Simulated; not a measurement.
Consider TiB (interface cell).

```cif
data_structure
_symmetry_space_group_name_H-M 'P 1'
_symmetry_Int_Tables_number 1
_cell_length_a 3.5070
_cell_length_b 3.5070
_cell_length_c 35.0364
_cell_angle_alpha 90.000
_cell_angle_beta 90.000
_cell_angle_gamma 120.000
_cell_volume 373.18
loop_
_atom_site_label
_atom_site_type_symbol
_atom_site_fract_x
_atom_site_fract_y
_atom_site_fract_z
_atom_site_occupancy
Ti1 Ti 0.66667 0.33333 0.04905 1
B1 B 0.33333 0.66667 0.02221 1
Ti2 Ti 0.00000 0.00000 0.12984 1
B2 B 0.66667 0.33333 0.10905 1
Ti3 Ti 0.66667 0.33333 0.29299 1
B3 B 0.00000 0.00000 0.19135 1
Ti4 Ti 0.33333 0.66667 0.21163 1
B4 B 0.33333 0.66667 0.27289 1
Ti5 Ti 0.00000 0.00000 0.37391 1
B5 B 0.66667 0.33333 0.35461 1
B6 B 0.00000 0.00000 0.43506 1
Ti6 Ti 0.33333 0.66667 0.44852 1
Ti7 Ti 0.66667 0.33333 0.95095 1
B7 B 0.33333 0.66667 0.97779 1
Ti8 Ti 0.00000 0.00000 0.87016 1
B8 B 0.66667 0.33333 0.89095 1
Ti9 Ti 0.66667 0.33333 0.70701 1
B9 B 0.00000 0.00000 0.80865 1
Ti10 Ti 0.33333 0.66667 0.78837 1
B10 B 0.33333 0.66667 0.72711 1
Ti11 Ti 0.00000 0.00000 0.62609 1
B11 B 0.66667 0.33333 0.64539 1
B12 B 0.00000 0.00000 0.56494 1
Ti12 Ti 0.33333 0.66667 0.55148 1
```

Computed without spin polarisation.

Level of theory: DFT PBE, scalar-relativistic, plane waves, PAW.

What can the converged valence pseudo-density and electron localisation function tell about the bonding?

B–B (1.56 Å): the density is about 1.1 e/Å³ at the midpoint; the ELF peaks at about 0.90 between the atoms.
Ti–B (2.15 Å): ρ is about 0.52 e/Å³ halfway; the ELF peaks at about 0.75 in the valence shell of B, 0.8 Å from its nucleus, and is about 0.35 at the midpoint.

Does the calculation give a band gap?

It has no gap at the Fermi level in this calculation.

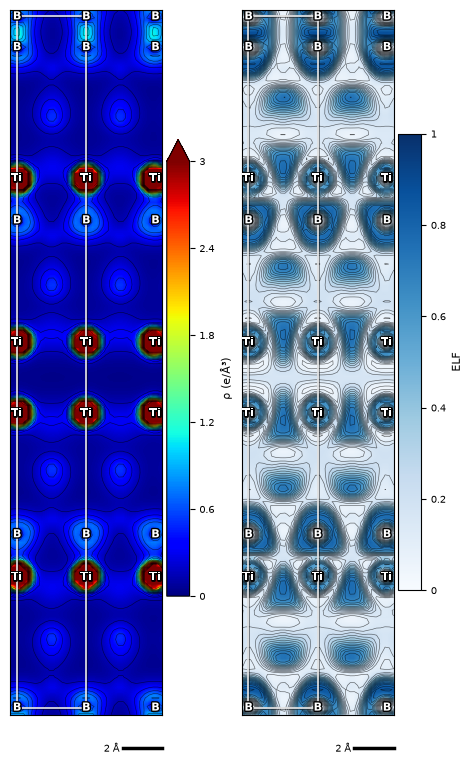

Computed valence pseudo-density and electron localisation function on the (010) plane of the calculation cell, in this order. 

In a PAW calculation such maps are meaningful between the atoms, not at the nuclei.

The PBE single point behind this (24 atoms in its input) took 7.3 min on 2 threads of Arm Neoverse V1, with a peak memory of 2.7 GiB. The command was `dft run input.yaml --threads 2 --pin off --max-ram 5120MiB --backend cpu --events-out ev --progress --plain --runs-dir out`. The host was shared, and the program was a development build.
